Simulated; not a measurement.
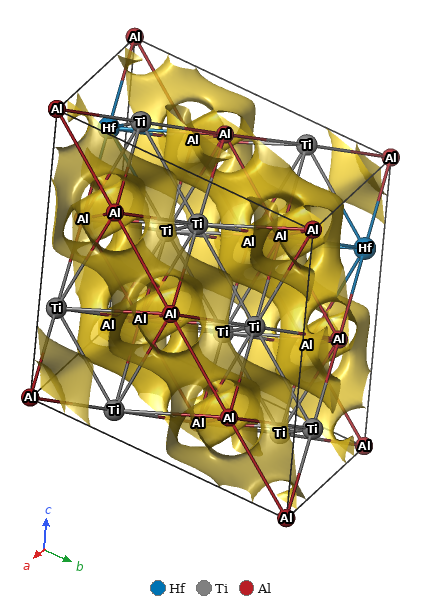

*HfTi$_{7}$Al$_{8}$ (cell with a defect). Isosurface of the electron localisation function at 0.6 (yellow), seen slightly off an axis. Only the valence region is drawn (cores and ρ < 0.01 e/Å³ removed). Sticks mark near contacts.*

Computed without spin polarisation.

These are results of DFT PBE, scalar-relativistic, plane waves, PAW, not measurements.

Core electrons are frozen (PAW), and the valence fields are smoothed inside the atomic spheres.

Input

```
crystal:
  lattice:
    - [0.0, -5.6432814777, 4.0782742132]
    - [-5.6432814777, 0.0, -4.0782742132]
    - [5.6432814777, 0.0, -4.0782742132]
  atoms:
    - { symbol: Hf, position: [0.25, 0.0, 0.75] }
    - { symbol: Ti, position: [0.75, 0.25, 0.0] }
    - { symbol: Ti, position: [0.25, 0.25, 0.5] }
    - { symbol: Ti, position: [0.25, 0.75, 0.0] }
    - { symbol: Ti, position: [0.75, 0.0, 0.25] }
    - { symbol: Ti, position: [0.75, 0.5, 0.75] }
    - { symbol: Ti, position: [0.25, 0.5, 0.25] }
    - { symbol: Ti, position: [0.75, 0.75, 0.5] }
    - { symbol: Al, position: [0.0, 0.0, 0.0] }
    - { symbol: Al, position: [0.5, 0.25, 0.25] }
    - { symbol: Al, position: [0.0, 0.25, 0.75] }
    - { symbol: Al, position: [0.0, 0.75, 0.25] }
    - { symbol: Al, position: [0.5, 0.0, 0.5] }
    - { symbol: Al, position: [0.5, 0.5, 0.0] }
    - { symbol: Al, position: [0.0, 0.5, 0.5] }
    - { symbol: Al, position: [0.5, 0.75, 0.75] }
basis:
  ecutwfc: 420
  xc_grid: 2
kpoints:
  mp_grid: { grid: [7, 7, 7], shift: [0.0, 0.0, 0.0] }
hamiltonian:
  xc: pbe
scf:
  occupations: { method: gaussian, width: 0.1 }
output:
  forces: true
  stress: false
  eigenvalues: true
  write_density: true
  write_potential: true
  elf: true
  volumetric_format: npy
relax:
  adjacent_minimum: "off"
  f_tol: 0.025
  max_steps: 45
```

Launched as:

```sh
dft run input.yaml --threads 4 --pin off --max-ram 10240MiB --backend cpu --events-out ev --progress --plain --runs-dir out
```

The fields are those of the run's last geometry, not of the input's.

Q: Identify the bonds, lone pairs and shells in this picture.

A: The surface consists of sheets that run through the cell in two directions, counted in one cell of 16 atoms. Any copies at cell faces, edges or corners count once. Along the contacts the grid gives the following. Al–Al (2.79 Å): the ELF peaks at about 0.70 between the atoms. Ti–Ti (2.79 Å): the ELF is about 0.30 at the midpoint.

Q: Metal or insulator at this level of theory?

A: It has no gap at the Fermi level in this calculation.

Run time: the PBE relaxation behind this (16 atoms in its input) took 1.8 min on 4 threads of Intel Xeon at 2.7 GHz, with a peak memory of 1.3 GiB. The host was shared with other jobs. The program was a development build.
